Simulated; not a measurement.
**What a change does: single-point calculation on Ti$_{6}$O**

System: Ti$_{6}$O (P-31m, 7 atoms in the cell).
Method of run A: DFT PBE, scalar-relativistic, plane waves, PAW, no spin polarisation.

The structure derives from an entry of the Crystallography Open Database. Text and figures count atoms from 1; the logs count them from 0 in places.

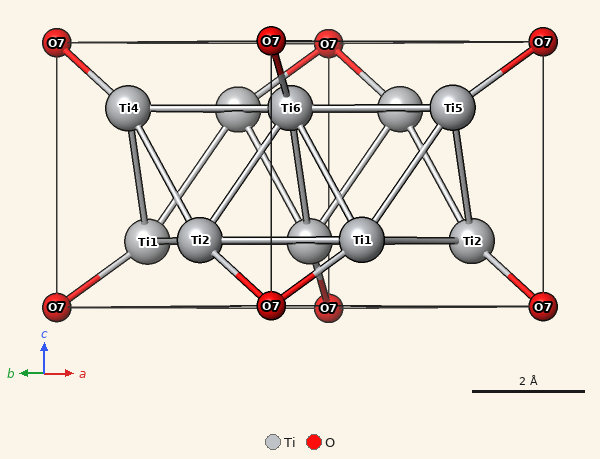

Fig. 1: The structure (ball-and-stick view of the cell of the calculation, seen at an oblique angle; atoms are numbered from 1 in the order of the input).

Input, run A:
```yaml
crystal:
  lattice:
    - [5.1299998608, 0.0, 0.0]
    - [-2.5649999304, 4.4427102009, 0.0]
    - [0.0, 0.0, 4.74]
  atoms:
    - { symbol: Ti, position: [0.333, 0.0, 0.25] }
    - { symbol: Ti, position: [0.0, 0.333, 0.25] }
    - { symbol: Ti, position: [0.667, 0.667, 0.25] }
    - { symbol: Ti, position: [0.0, 0.667, 0.75] }
    - { symbol: Ti, position: [0.667, 0.0, 0.75] }
    - { symbol: Ti, position: [0.333, 0.333, 0.75] }
    - { symbol: O, position: [0.0, 0.0, 0.0] }
basis:
  ecutwfc: 150
kpoints:
  mp_grid: { grid: [12, 12, 8] }
hamiltonian:
  xc: pbe
scf:
  occupations: { method: gaussian, width: 0.1 }
output:
  forces: true
  stress: true
  eigenvalues: true
```

Command:
```bash
dft run input.yaml --threads 2 --pin off --max-ram 5120MiB --backend cpu --events-out ev --progress --plain --runs-dir out
```

Hardware: 2 threads of Intel Xeon @ 2.70GHz, 189 GiB of memory available, shared host.

Output, shortened to warnings, some set-up lines, iterations and results (run A):
```
Warning: basis.ecutwfc = 150 eV is below the records' recommended 420 eV, and the density's cutoff is lower with it unless basis.ecutrho_ratio is high enough to keep the records' density cutoff: compare with a run at a higher cutoff
Basis set: ecut = 150 eV, 429 PW (Γ), exchange–correlation on 48×48×40 points (8 copies of the dense FFT grid, shifted against one another)
Symmetry: 12 space group operations
k-points: 131 of 1152
Initial density: superposition of atomic densities (neutral atoms: chi_scale 0, normalization atom), corrected by the library's trained network
[...]
SCF iter   1: F=—  HF=-15436.910154 eV  |F-HF|=—  |Δ(HF+E_count)|=         —  Δρ=2.68e-1  dr2=4.71e1  ethr=1.77e-3  ⟨swp⟩=6.4  Hψ=24741  notcnv=0
SCF iter   2: F=—  HF=-15412.746827 eV  |F-HF|=—  |Δ(HF+E_count)|=    2.42e1  Δρ=1.31e-1  dr2=1.09e1  ethr=1.77e-3  ⟨swp⟩=3.0  Hψ=14225  notcnv=0  defer=250
SCF iter   3: F=—  HF=-15406.523007 eV  |F-HF|=—  |Δ(HF+E_count)|=    6.22e0  Δρ=1.13e-2  dr2=1.24e-1  ethr=1.77e-3  ⟨swp⟩=3.9  Hψ=15407  notcnv=0  defer=234
SCF iter   4: F=—  HF=-15406.615974 eV  |F-HF|=—  |Δ(HF+E_count)|=   9.30e-2  Δρ=4.71e-3  dr2=1.89e-2  ethr=1.59e-4  ⟨swp⟩=2.4  Hψ=8086  notcnv=0  defer=213
SCF iter   5: F=—  HF=-15406.614283 eV  |F-HF|=—  |Δ(HF+E_count)|=   1.69e-3  Δρ=8.90e-4  dr2=5.28e-4  ethr=2.42e-5  ⟨swp⟩=2.0  Hψ=7938  notcnv=0  defer=212
SCF iter   6: F=—  HF=-15406.614377 eV  |F-HF|=—  |Δ(HF+E_count)|=   9.39e-5  Δρ=1.41e-4  dr2=2.12e-5  ethr=6.77e-7  ⟨swp⟩=1.8  Hψ=6246  notcnv=0  defer=212
SCF iter   7: F=—  HF=-15406.611408 eV  |F-HF|=—  |Δ(HF+E_count)|=   2.97e-3  Δρ=4.15e-5  dr2=1.41e-6  ethr=2.72e-8  ⟨swp⟩=2.2  Hψ=9875  notcnv=0  defer=211
SCF iter   8: F=-15406.611408 eV  HF=-15406.611408 eV  |F-HF|=4.16e-9  |Δ(HF+E_count)|=   4.87e-8  Δρ=7.70e-6  dr2=5.81e-8  ethr=1.28e-10  ⟨swp⟩=15.6  Hψ=27564  notcnv=0
SCF 1 converged in 8 iterations: F = -15406.611408 eV  dr2 = 5.81e-8
SCF converged after 8 iterations
Free energy (F): -15406.611408 eV
Harris-Foulkes:  -15406.611408 eV  (|F-HF|=4.16e-9)
Internal energy: -15406.579122 eV  (E = F + TS)
E sigma→0 (E₀):  -15406.595265 eV
Entropy (-TS):   -0.032286 eV (-4.612 meV/atom)
Fermi energy:    14.216142 eV
--- Per-component energies (eV) ---
  E_band       = -1102.090225
  E_kinetic    = 1946.389031
  E_local      = -4861.001913  (includes V_loc(G=0)·N_el)
  E_nonlocal   = -8.187149
  E_hartree    = 1867.143471
  E_xc         = -702.996820
  E_vxc        = -884.827329  (∫ρ·V_xc dr)
  E_paw        = -6366.691632  (= ΣΔE_a)
  E_vpaw       = -1028.851123  (= ΣTr[D̂ρ^β])
  E_aug_tail   = 0.094965  (compensation charges beyond the density's cutoff)
  E_ewald      = -7281.329075
  E_smearing   = -0.032286  (= −TS)
  E_closure    = 0.000000  (closes the sum)
  Σ components = -15406.611408   (vs F -15406.611408, Δ=0.00e0)
--- Forces (eV/Å), atoms counted from 1 ---
  atom   1  Ti     2.41493381    -0.00000000     2.33550781
  atom   2  Ti    -1.20746691     2.09139403     2.33550781
  atom   3  Ti    -1.20746691    -2.09139403     2.33550781
  atom   4  Ti     1.20746691    -2.09139403    -2.33550781
  atom   5  Ti    -2.41493381     0.00000000    -2.33550781
  atom   6  Ti     1.20746691     2.09139403    -2.33550781
  atom   7  O      0.00000000     0.00000000     0.00000000
  max |Σ_I F_I| component: 6.66e-16 eV/Å
--- Stress (GPa, compression-positive) ---
        1.518362       0.000000      -0.000000
        0.000000       1.518362      -0.000000
       -0.000000      -0.000000      -6.633281
  P = ⅓ Tr σ = -1.1989 GPa (-11.989 kbar)
```

The input of run B differs as follows (lines with − go, lines with + come):
```diff
-  ecutwfc: 150
+  ecutwfc: 250
```

What does this change do to the results?

The free energy of run B is 22011.7 meV per atom lower, which measures how much it depends on this numerical setting. The pressure goes from −1.20 to −4.26 GPa. The largest force goes from 3.360 to 0.450 eV/Å. More plane waves can only lower the energy of a fixed Hamiltonian, so the higher cutoff gives the lower value. The number of SCF iterations is the same. The plane waves at Γ go from 429 to 961. On the same kind of shared host run B took about 1.6 times as long.

Output, shortened to warnings, some set-up lines, iterations and results (run B):
```
Warning: basis.ecutwfc = 250 eV is below the records' recommended 420 eV, and the density's cutoff is lower with it unless basis.ecutrho_ratio is high enough to keep the records' density cutoff: compare with a run at a higher cutoff
Basis set: ecut = 250 eV, 961 PW (Γ), exchange–correlation on 54×54×50 points (8 copies of the dense FFT grid, shifted against one another)
Symmetry: 12 space group operations
k-points: 131 of 1152
Initial density: superposition of atomic densities (neutral atoms: chi_scale 0, normalization atom), corrected by the library's trained network
[...]
SCF iter   1: F=—  HF=-15560.974262 eV  |F-HF|=—  |Δ(HF+E_count)|=         —  Δρ=3.29e-2  dr2=4.32e-1  ethr=1.77e-3  ⟨swp⟩=6.3  Hψ=24201  notcnv=0
SCF iter   2: F=—  HF=-15560.694714 eV  |F-HF|=—  |Δ(HF+E_count)|=   2.80e-1  Δρ=1.19e-2  dr2=3.68e-2  ethr=5.54e-4  ⟨swp⟩=2.8  Hψ=13161  notcnv=0  defer=183
SCF iter   3: F=—  HF=-15560.694770 eV  |F-HF|=—  |Δ(HF+E_count)|=   5.58e-5  Δρ=4.00e-3  dr2=1.29e-2  ethr=4.72e-5  ⟨swp⟩=2.0  Hψ=11930  notcnv=0  defer=183
SCF iter   4: F=—  HF=-15560.693765 eV  |F-HF|=—  |Δ(HF+E_count)|=   1.00e-3  Δρ=1.08e-3  dr2=1.40e-3  ethr=1.66e-5  ⟨swp⟩=2.0  Hψ=7440  notcnv=0  defer=183
SCF iter   5: F=—  HF=-15560.693493 eV  |F-HF|=—  |Δ(HF+E_count)|=   2.73e-4  Δρ=2.49e-4  dr2=8.87e-5  ethr=1.80e-6  ⟨swp⟩=2.0  Hψ=7160  notcnv=0  defer=183
SCF iter   6: F=—  HF=-15560.693332 eV  |F-HF|=—  |Δ(HF+E_count)|=   1.61e-4  Δρ=5.64e-5  dr2=9.14e-6  ethr=1.14e-7  ⟨swp⟩=2.0  Hψ=7827  notcnv=0  defer=183
SCF iter   7: F=—  HF=-15560.693330 eV  |F-HF|=—  |Δ(HF+E_count)|=   2.09e-6  Δρ=1.48e-5  dr2=2.42e-7  ethr=1.17e-8  ⟨swp⟩=2.0  Hψ=7827  notcnv=0  defer=183
SCF iter   8: F=-15560.693330 eV  HF=-15560.693330 eV  |F-HF|=3.57e-9  |Δ(HF+E_count)|=   4.63e-8  Δρ=3.22e-6  dr2=1.04e-8  ethr=1.28e-10  ⟨swp⟩=9.5  Hψ=22239  notcnv=0
SCF 1 converged in 8 iterations: F = -15560.693330 eV  dr2 = 1.04e-8
SCF converged after 8 iterations
Free energy (F): -15560.693330 eV
Harris-Foulkes:  -15560.693330 eV  (|F-HF|=3.57e-9)
Internal energy: -15560.668132 eV  (E = F + TS)
E sigma→0 (E₀):  -15560.680731 eV
Entropy (-TS):   -0.025198 eV (-3.600 meV/atom)
Fermi energy:    13.519623 eV
--- Per-component energies (eV) ---
  E_band       = -946.893745
  E_kinetic    = 1837.848659
  E_local      = -5225.900340  (includes V_loc(G=0)·N_el)
  E_nonlocal   = 85.620248
  E_hartree    = 2135.700653
  E_xc         = -665.933919
  E_vxc        = -835.448519  (∫ρ·V_xc dr)
  E_paw        = -6446.700162  (= ΣΔE_a)
  E_vpaw       = -1080.441905  (= ΣTr[D̂ρ^β])
  E_aug_tail   = 0.025804  (compensation charges beyond the density's cutoff)
  E_ewald      = -7281.329075
  E_smearing   = -0.025198  (= −TS)
  E_closure    = 0.000000  (closes the sum)
  Σ components = -15560.693330   (vs F -15560.693330, Δ=0.00e0)
--- Forces (eV/Å), atoms counted from 1 ---
  atom   1  Ti    -0.32060149    -0.00000000     0.31579028
  atom   2  Ti     0.16030075    -0.27764903     0.31579028
  atom   3  Ti     0.16030075     0.27764903     0.31579028
  atom   4  Ti    -0.16030075     0.27764903    -0.31579028
  atom   5  Ti     0.32060149     0.00000000    -0.31579028
  atom   6  Ti    -0.16030075    -0.27764903    -0.31579028
  atom   7  O      0.00000000     0.00000000     0.00000000
  max |Σ_I F_I| component: 5.55e-17 eV/Å
--- Stress (GPa, compression-positive) ---
       -4.080373      -0.000000      -0.000000
       -0.000000      -4.080373       0.000000
       -0.000000       0.000000      -4.610500
  P = ⅓ Tr σ = -4.2571 GPa (-42.571 kbar)
```

The two runs side by side:

```csv
quantity,run A,run B
outcome,converged,converged
free energy per atom (eV),−2200.9445,−2222.9562
"energy per atom, smearing taken to zero (eV)",−2200.9422,−2222.9544
gap on the mesh (eV),0.00,0.00
pressure (GPa),−1.20,−4.26
largest force (eV/Å),3.360,0.450
SCF iterations,8,8
irreducible k-points,131,131
plane waves at Γ,429,961
wall time (shared host),8 s,13 s
```

For both runs: Warnings: the cutoff is below the recommended one.
